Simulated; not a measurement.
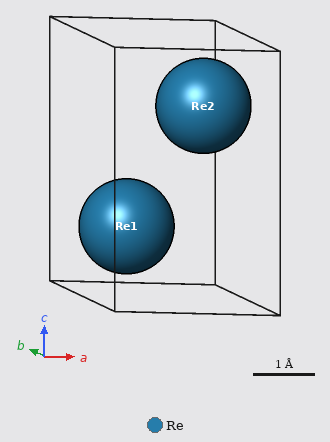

The input geometry (spheres-only view of the cell of the calculation, seen slightly off an axis; atoms are numbered from 1 in the order of the input).

## Band-structure calculation, with input and output: Re

System: Re (P6₃/mmc, 2 atoms in the cell).
Method: DFT PBE, scalar-relativistic, plane waves, PAW, no spin polarisation.

The structure derives from an entry of the Crystallography Open Database. Figures and captions count atoms from 1; the log counts them from 0 in places.

Input file
```yaml
crystal:
  lattice:
    - [2.7748870829, 0.0, 0.0]
    - [-1.3874435415, 2.4031227065, 0.0]
    - [0.0, 0.0, 4.4841279362]
  atoms:
    - { symbol: Re, position: [0.3333333333, 0.6666666667, 0.25] }
    - { symbol: Re, position: [0.6666666667, 0.3333333333, 0.75] }
basis:
  ecutwfc: 420
kpoints:
  mp_grid: { grid: [18, 18, 10] }
  band_path:
    path:
      - [[0.0, 0.0, 0.0], [0.5, 0.0, 0.0], [0.33333333, 0.33333333, 0.0], [0.0, 0.0, 0.0], [0.0, 0.0, 0.5], [0.5, 0.0, 0.5], [0.33333333, 0.33333333, 0.5], [0.0, 0.0, 0.5]]
      - [[0.5, 0.0, 0.5], [0.5, 0.0, 0.0]]
      - [[0.33333333, 0.33333333, 0.5], [0.33333333, 0.33333333, 0.0]]
    npoints: 14
hamiltonian:
  xc: pbe
scf:
  occupations: { method: gaussian, width: 0.1 }
  n_extra_bands: 6
output:
  forces: true
  stress: true
  eigenvalues: true
  populations: true
  dos: { projected: true, de: 0.02, nscf_kmesh: { grid: [27, 27, 15] } }
  bader: true
  write_density: true
  write_potential: true
  elf: true
  volumetric_format: npy
```

Run as:
```bash
dft run input.yaml --threads 1 --pin off --max-ram 2560MiB --backend cpu --events-out ev --progress --plain --runs-dir out
```

What the program printed
```
scf.n_extra_bands = 6 over 15 filled bands (N_el = 30.0): the run solves 21 bands
Engine: dft, aarch64-unknown-linux-gnu
Pseudopotentials: kind: paw
Pseudopotential: Re, paw, valence charge 15, recommended cutoff 420 eV (normal), Re.paw
Functional definition: PBE
  parameter kappa = 0.804
  parameter beta = 0.06672455060314922
  exchange = pbe_x(kappa = kappa, mu = beta*pi^2/3)
  correlation = pbe_c(beta = beta)
Crystal: 2 atoms, lattice volume = 29.902 Å³
Basis set: ecut = 420 eV, 579 PW (Γ), exchange–correlation on 40×40×60 points (8 copies of the dense FFT grid, shifted against one another)
Bands: 21, of which v1, the nominal top of the filled ones, is band 15 counted from 1 (14 counted from 0)
Symmetry: 24 space group operations
Space group: P63/mmc (ITA 194), of the structure as read, at distance tolerance 3.1e-5 Å
k-points: 222 of 3240
Non-local potential: Re, projectors of the file, l = 0: 3, l = 1: 2, l = 2: 2, l = 3: 1
PAW form: soft (Blöchl's): semilocal exchange-correlation on the pseudo side does not see the compensation charge
PAW one-centre angular grid: Re, 590 points (default); XC on 64 Gauss nodes
Initial density: superposition of atomic densities (neutral atoms: chi_scale 0, normalization atom), corrected by the library's trained network
Initial wavefunctions: pseudopotential atomic-orbital guess
Functional: x = pbe(κ = 0.804, μ = 0.2195149727645171), c = pbe(β = 0.06672455060314922)
SCF iter   1: F=—  HF=-21736.153351 eV  |F-HF|=—  |Δ(HF+E_count)|=         —  Δρ=7.74e-3  dr2=6.27e-3  ethr=1.77e-3  ⟨swp⟩=5.1  Hψ=21758  notcnv=0  defer=18
preconditioner: auto → none  [metal: Δε(μ)=0.008 eV  Ē_g=7.933 eV  σ=0.100 eV  W_gap=0.05  n_scr=8 (ndim 8)  ℏωp=25.4 eV  f_vac=0.000  D(μ)=1.64/eV (n_scr^D=22)  sad-step TF]
SCF iter   2: F=—  HF=-21736.155667 eV  |F-HF|=—  |Δ(HF+E_count)|=   2.32e-3  Δρ=4.64e-3  dr2=2.38e-3  ethr=2.09e-5  ⟨swp⟩=1.2  Hψ=6672  notcnv=0  defer=19
SCF iter   3: F=—  HF=-21736.156763 eV  |F-HF|=—  |Δ(HF+E_count)|=   1.10e-3  Δρ=2.52e-4  dr2=6.92e-6  ethr=7.94e-6  ⟨swp⟩=2.5  Hψ=5923  notcnv=0  defer=19
SCF iter   4: F=—  HF=-21736.156730 eV  |F-HF|=—  |Δ(HF+E_count)|=   3.29e-5  Δρ=5.09e-5  dr2=3.06e-7  ethr=2.31e-8  ⟨swp⟩=2.2  Hψ=7223  notcnv=0  defer=19
iter 5 did not close the SCF: its close was put off for the readings that it lacked (scf_convergence_deferred on its scf_iter line)
SCF iter   5: F=-21736.156730 eV  HF=-21736.156730 eV  |F-HF|=7.68e-9  |Δ(HF+E_count)|=   6.75e-8  Δρ=8.41e-6  dr2=1.46e-8  ethr=1.02e-9  ⟨swp⟩=3.0  Hψ=7990  notcnv=0  defer=19
SCF iter   6: F=-21736.156730 eV  HF=-21736.156730 eV  |F-HF|=2.55e-11  |Δ(HF+E_count)|=   4.07e-9  Δρ=2.54e-6  dr2=5.61e-10  ethr=4.87e-11  ⟨swp⟩=7.8  Hψ=26165  notcnv=0
SCF 1 converged in 6 iterations: F = -21736.156730 eV  dr2 = 5.61e-10
  greatest PAW one-centre occupation: 1.000 electrons in one spin orbital (limit 2), on the Re atom at site 1 (counted from 0), in its partial waves of l = 0
NSCF: frozen V_eff on 129 k-points
NSCF: frozen V_eff on 600 k-points
SCF converged after 6 iterations
Free energy (F): -21736.156730 eV
Harris-Foulkes:  -21736.156730 eV  (|F-HF|=2.55e-11)
Internal energy: -21736.148495 eV  (E = F + TS)
E sigma→0 (E₀):  -21736.152613 eV
Entropy (-TS):   -0.008235 eV (-4.117 meV/atom)
Fermi energy:    23.529203 eV
--- Per-component energies (eV) ---
  E_band       = -155.664658
  E_kinetic    = 1081.096323
  E_local      = -1541.382682  (includes V_loc(G=0)·N_el)
  E_nonlocal   = 96.833532
  E_hartree    = 551.186740
  E_xc         = -807.718719
  E_vxc        = -607.850091  (∫ρ·V_xc dr)
  E_paw        = -17317.842934  (= ΣΔE_a)
  E_vpaw       = -286.734921  (= ΣTr[D̂ρ^β])
  E_aug_tail   = -0.000151  (compensation charges beyond the density's cutoff)
  E_ewald      = -3798.320604
  E_smearing   = -0.008235  (= −TS)
  E_closure    = 0.000000  (closes the sum)
  Σ components = -21736.156730   (vs F -21736.156730, Δ=0.00e0)
--- Forces (eV/Å), atoms counted from 1 ---
  atom   1  Re    -0.00000000     0.00000000     0.00000000
  atom   2  Re     0.00000000    -0.00000000    -0.00000000
  max |Σ_I F_I| component: 9.25e-18 eV/Å
--- Stress (GPa, compression-positive) ---
       -0.016971       0.000000      -0.000000
        0.000000      -0.016971      -0.000000
       -0.000000      -0.000000       0.001927
  P = ⅓ Tr σ = -0.0107 GPa (-0.107 kbar)
--- Band table (eV; the first three rows and the last of 222) ---
  k-point 0: bands = ["-56.2419", "-56.1274", "-18.7218", "-17.7203", "-17.7203", "-17.5540", "-17.5540", "-17.5362", "13.7904", "17.0328", "22.0028", "22.0130", "22.0130", "22.8286", "22.8286", "23.7454", "23.7454", "24.1129", "26.8504", "26.8504", "33.3033"]
  k-point 1: bands = ["-56.2392", "-56.1303", "-18.6946", "-17.7163", "-17.7163", "-17.5672", "-17.5581", "-17.5581", "13.9089", "17.0381", "21.9321", "21.9534", "21.9534", "22.7544", "22.7544", "23.7724", "23.9126", "23.9126", "26.8642", "26.8642", "33.8001"]
  k-point 2: bands = ["-56.2311", "-56.1385", "-18.6150", "-17.7046", "-17.7046", "-17.6566", "-17.5700", "-17.5700", "14.2534", "17.0306", "21.7400", "21.8422", "21.8422", "22.5612", "22.5612", "22.9694", "24.3368", "24.3368", "26.8638", "26.8638", "35.0887"]
  k-point 221: bands = ["-56.1066", "-56.1066", "-18.4810", "-18.4810", "-18.2352", "-18.2352", "-17.7518", "-17.7518", "19.0876", "19.0876", "19.8938", "19.8938", "21.4264", "21.4264", "23.6154", "23.6154", "26.8414", "26.8414", "32.9189", "32.9189", "33.7067"]
--- Löwdin populations: 2 sites ---
  site symbol       q [e]
     0     Re     14.8443
     1     Re     14.8443
  spilling = 0.010378 (of n_electrons = 30.000000)
--- Bader charges: 2 sites ---
  site symbol  charge [e]  shift [e]
     0     Re      0.0000     0.0000
     1     Re      0.0000     0.0000
  estimated error of the sums over rays = 2.2e-4 e
```

File bader_charges.tsv
```
# site	symbol	x_ang	y_ang	z_ang	partial_charge_e	electrons	volume_ang3	relative_density_drop	shared_charge_e	partial_wave_shift_e
# quadrature_error_electrons = 2.2e-4
0	Re	0.0000	1.6021	1.1210	-0.00001	75.00001	14.95	-	-0.00001	0.00000
1	Re	1.3874	0.8010	3.3631	0.00001	74.99999	14.95	-	0.00001	0.00000
```

File populations.tsv
```
# site	symbol	l	j	q
# orbitals = lowdin
# n_electrons = 30.000000
# spilling = 0.010378
0	Re	0_5S	-	1.964295
0	Re	0_6S	-	0.932833
0	Re	1_5P	-	5.992627
0	Re	2_5D	-	5.954582
1	Re	0_5S	-	1.964295
1	Re	0_6S	-	0.932833
1	Re	1_5P	-	5.992627
1	Re	2_5D	-	5.954582
```

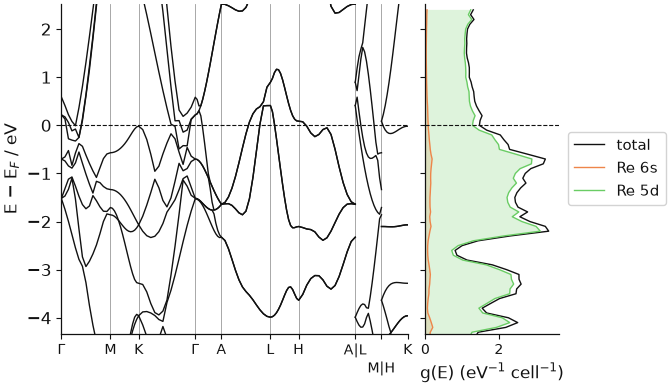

Band structure along Γ–M–K–Γ–A–L–H–A|L–M|H–K and density of states (projected on Löwdin-orthogonalised atomic shells), with energies from the Fermi level. Bands cross the Fermi level: a metal at this level of theory.

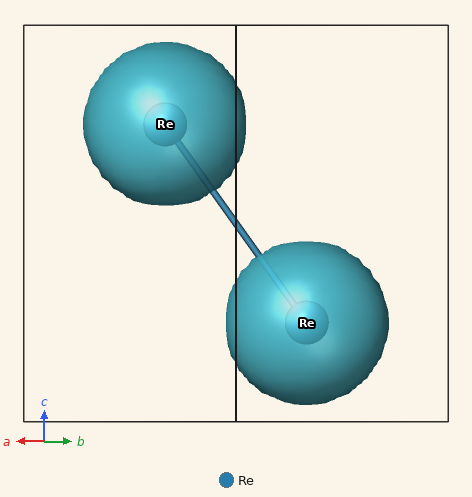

Isosurface of the valence charge density (pseudo) at 1 e/Å³ (cyan), seen along [110]. Sticks mark near contacts. The outline is the cell set on symmetry axes. At this value the density breaks into separate islands; it holds about 65 % of the electrons treated as valence (semicore included). It is pinched off along the Re–Re (2.76 Å) contacts. On the grid the lowest density along these lines, outside the cores, is 0.43 e/Å³ (Re–Re, 2.76 Å). The plotted fields are those of the smooth pseudo-waves, so they aren't physical inside the PAW spheres.

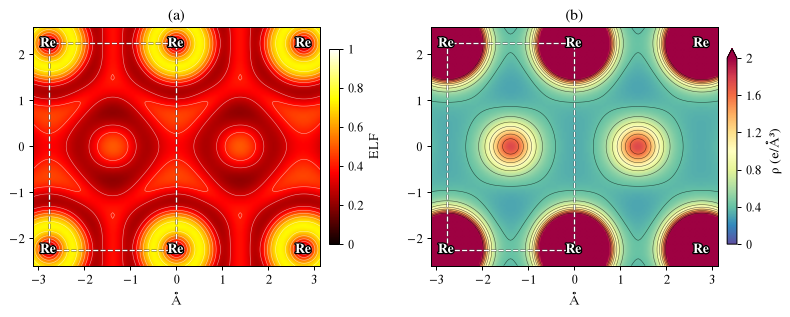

(a) ELF; (b) valence electron density on the (100) plane of the conventional cell. The section cuts through Re sites. Re–Re (2.77 Å): the density is about 0.41 e/Å³ at the midpoint; the ELF is about 0.40 at the midpoint (metallic bonding. Away from the nuclei the density in this plane falls to 0.31 e/Å³ at its lowest. The strong features right at Re lie inside the PAW spheres (semicore, d or f shells) and say nothing about bonding.

Key numbers

- outcome: converged
- space group (tolerance 0.01 Å): P6₃/mmc (194)
- electrons treated: 30
- free energy: −21736.1567 eV
- Fermi energy: 23.529 eV
- gap on the k-point mesh: none (metallic)
- pressure: −0.01 GPa
- largest force (length of the vector): under 0.001 eV/Å
- hardware: 1 thread of Arm Neoverse V1, 24 GiB of memory available, shared host
- wall time: 36 s
- peak memory: 0.45 GiB

Spin–orbit coupling is left out, which matters for Re.
